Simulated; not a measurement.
# ZrO2: what the fields show

Input

```
crystal:
  lattice:
    - [0.0, 2.5320189558, 2.5320189558]
    - [2.5320189558, 0.0, 2.5320189558]
    - [2.5320189558, 2.5320189558, 0.0]
  atoms:
    - { symbol: Zr, position: [0.0, 0.0, 0.0] }
    - { symbol: O, position: [0.25, 0.25, 0.25] }
    - { symbol: O, position: [0.75, 0.75, 0.75] }
basis:
  ecutwfc: 420
kpoints:
  mp_grid: { grid: [8, 8, 8] }
hamiltonian:
  xc: pbesol
scf:
  occupations: { method: fixed }
output:
  forces: true
  stress: true
  eigenvalues: true
  write_density: true
  write_potential: true
  elf: true
  volumetric_format: npy
relax:
  adjacent_minimum: "off"
  f_tol: 0.001
  max_steps: 60
  cell: { stress_tol: 0.02, p_target: 12.0 }
```

Command:

```sh
dft run input.yaml --threads 1 --pin off --max-ram 3072MiB --backend cpu --events-out ev --progress --plain --runs-dir out
```

Below, planes, directions and counts refer to the conventional cell (a = 4.99 Å, b = 4.99 Å, c = 4.99 Å, α = 90.00°, β = 90.00°, γ = 90.00°).

The fields are those of the relaxed geometry.

Space group Fm-3m; computed pressure about 12 GPa in this cell.

Computed with DFT PBEsol, scalar-relativistic, plane waves, PAW.

The density is the valence pseudo-density of a PAW calculation; it isn't the true density close to the nuclei.

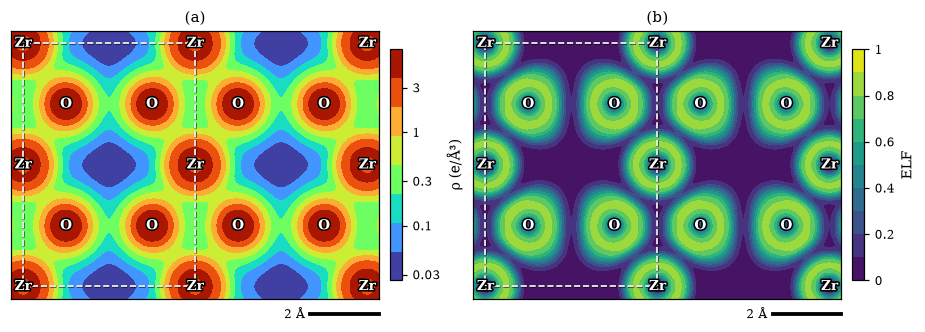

Figure 1. (a) valence pseudo-density; (b) electron localisation function on the (011) plane of the conventional cell.

> What does the map show?

The section cuts through Zr and O sites. Zr–O (2.16 Å): ρ is about 0.59 e/Å³ halfway; the ELF peaks at about 0.85 in the valence shell of O, 0.6 Å from its nucleus, and drops to about 0.20 between the two atoms; no localised pair shows between them. Between the atoms the lowest density in this plane is 0.03 e/Å³. The features right at Zr lie inside the PAW spheres, where the map follows smoothed inner orbitals and isn't to be read closely.

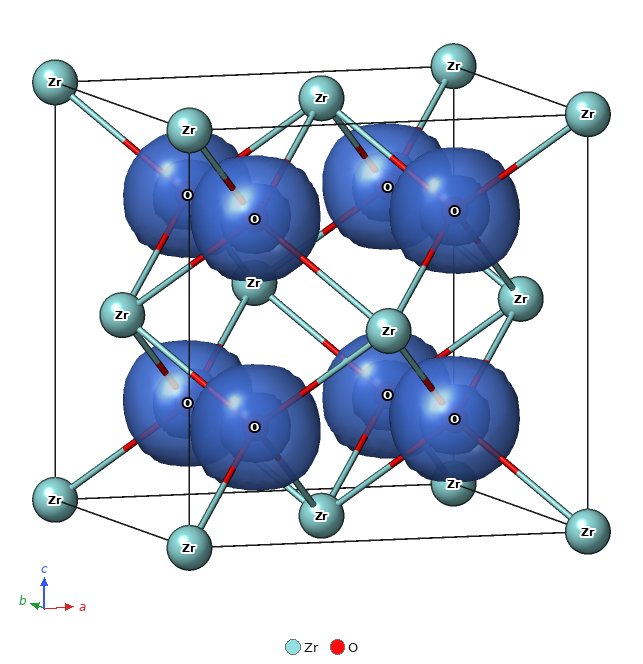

Figure 2. Isosurface of the ELF at 0.75 (blue), seen slightly off an axis. Only the valence region is drawn (cores and ρ < 0.01 e/Å³ removed). Sticks mark near contacts.

> Where are the electrons localised?

The ELF exceeds this value in eight regions wrapped around O (the valence shell of each), counted in one cell of 12 atoms. Any copies at cell faces, edges or corners count once.

> Does the calculation give a band gap?

It is gapped, with a Kohn–Sham gap of 3.4 eV on the k-point mesh (the band edges may lie off the mesh, which would make the gap smaller).

Cost: the PBEsol cell relaxation behind this (3 atoms in its input) took 7.2 s on one thread of Arm Neoverse V2, with a peak memory of 0.29 GiB. The host was shared with other jobs. The program was a development build.
